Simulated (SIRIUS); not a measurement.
System: CdI2-type MgI₂, space group P-3m1, 3 atoms in the cell.

Space group P-3m1 (No. 164). a = 4.140 Å, b = 4.140 Å, c = 6.880 Å, α = 90.00°, β = 90.00°, γ = 120.00°
```csv
atom,site,symmetry,x,y,z
I,2d,3m.,0.6667,0.3333,0.7500
Mg,1a,-3m.,0.0000,0.0000,0.0000
```

Method: PBEsol, all-electron FP-LAPW, no spin polarisation, no spin-orbit coupling, 8×8×4 k mesh (SIRIUS 7.12.0).

What does the calculation give for the electronic structure? The path is Γ–M–K–Γ–A–L–H–A.

The bands leave a gap. The gap along this path is 3.44 eV and indirect, from the valence-band top at Γ to the conduction-band bottom at L; the smallest direct gap is 3.52 eV, at Γ. At Γ the lowest conduction band lies only 0.08 eV higher. Two bands meet at the valence-band top at Γ: it is doubly degenerate (spin aside). The next level lies only 0.02 eV lower. The top valence band spans 1.3 eV and the lowest conduction band 1.4 eV. The direct gaps are 3.52 eV at Γ, 4.03 eV at M and 5.23 eV at H.

The cell's inner coordinates are idealised or old. Spin-orbit coupling is left out, which matters for I. LDA, GGA and most meta-GGA functionals understate gaps.

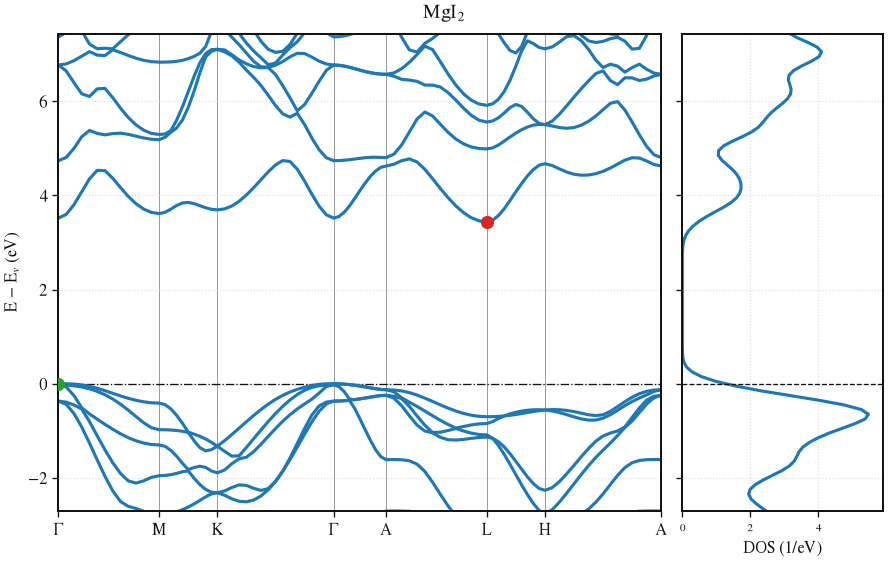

Band structure and density of states. Energies are counted from the top of the valence band. The path runs straight from each named point to the next. The DOS curve is built from the levels of the k mesh with Gaussians 0.55 eV wide, which also blur the band edges; ripples of that width can come from the mesh.

Cost: the PBEsol band structure behind this (3 atoms in its input) needed 3.6 min (wall time) on one thread of Arm Neoverse V1. The host was shared with other jobs.
